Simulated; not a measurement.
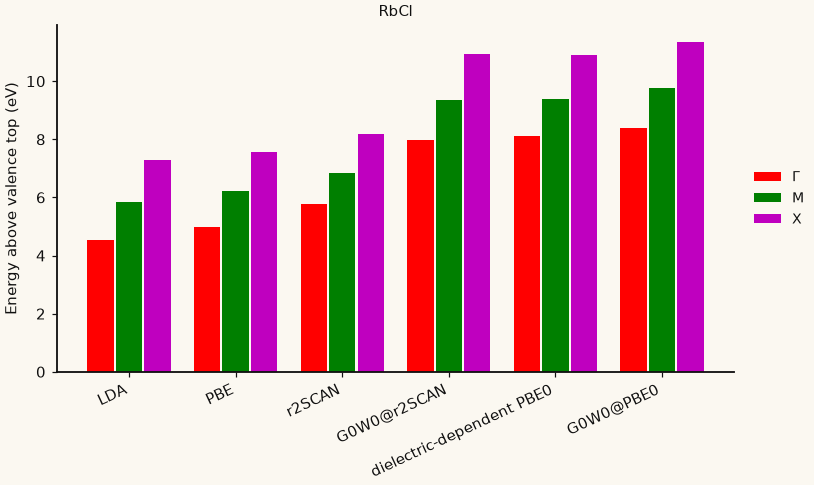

Lowest conduction level at each named k point, counted from the valence-band top at M, by several methods on one cell of CsCl-type RbCl, space group Pm-3m (No. 221), 2 atoms in the cell, relaxed with r2SCAN; cubic a = 3.932 Å. All runs are without spin-orbit coupling and carry no moments.

How do the methods rank at Γ?

From low to high: LDA 4.54, PBE 4.98, r2SCAN 5.76, G0W0@r2SCAN 7.96, dielectric-dependent PBE0 8.12, G0W0@PBE0 8.39 eV.

Do the methods agree on which of these conduction levels is lowest?

Yes: all put it at Γ.

| method | program | Γ (eV) | M (eV) | X (eV) |
| --- | --- | --- | --- | --- |
| LDA | unnamed code | 4.54 | 5.84 | 7.29 |
| PBE | unnamed code | 4.98 | 6.21 | 7.58 |
| r2SCAN | unnamed code | 5.76 | 6.85 | 8.18 |
| G0W0@r2SCAN | unnamed code | 7.96 | 9.36 | 10.92 |
| dielectric-dependent PBE0 | unnamed code | 8.12 | 9.39 | 10.91 |
| G0W0@PBE0 | unnamed code | 8.39 | 9.78 | 11.36 |

Settings. LDA: built-in PAW set, 6×6×6 k mesh, 420 eV cutoff, fixed occupations. PBE: built-in PAW set, 6×6×6 k mesh, 420 eV cutoff, Fermi-Dirac smearing of 0.02 eV. r2SCAN: built-in PAW set, 6×6×6 k mesh, 500 eV cutoff, fixed occupations. G0W0@r2SCAN: r2SCAN, built-in PAW set, 4×4×4 k mesh, 500 eV cutoff, fixed occupations, G0W0 with empty bands 333, screening cutoff 180 eV and frequency treatment contour deformation. dielectric-dependent PBE0: built-in PAW set, 4×4×4 k mesh, 420 eV cutoff, fixed occupations. G0W0@PBE0: PBE0, built-in PAW set, 4×4×4 k mesh, 420 eV cutoff, fixed occupations, G0W0 with empty bands 333, screening cutoff 180 eV and frequency treatment contour deformation.

These are six of the 10 methods that were run on this cell. The usual form of RbCl is rocksalt. LDA, r2SCAN, G0W0@r2SCAN, dielectric-dependent PBE0 and G0W0@PBE0: the PAW data sets were made with another functional. LDA, GGA and most meta-GGA functionals understate gaps. The GW values are at finite bands, cutoffs and mesh, short of the basis limit.

Cost: 6 timed runs behind this (inputs of 2 atoms) took 0.54 to 32 s of wall time each (median 6.5 s), on 1 to 4 threads of AMD EPYC 7R13 (Zen 3) or Arm Neoverse V1 (where recorded), plus one NVIDIA H100 GPU for 2 of the runs. Among them: LDA single point, 0.54 s on 2 threads; PBE single point, 0.63 s on 4 threads; r2SCAN single point, 1.4 s on 4 threads. This isn't a like-for-like benchmark. Some hosts were shared, so the times are rough. The program was a development build.
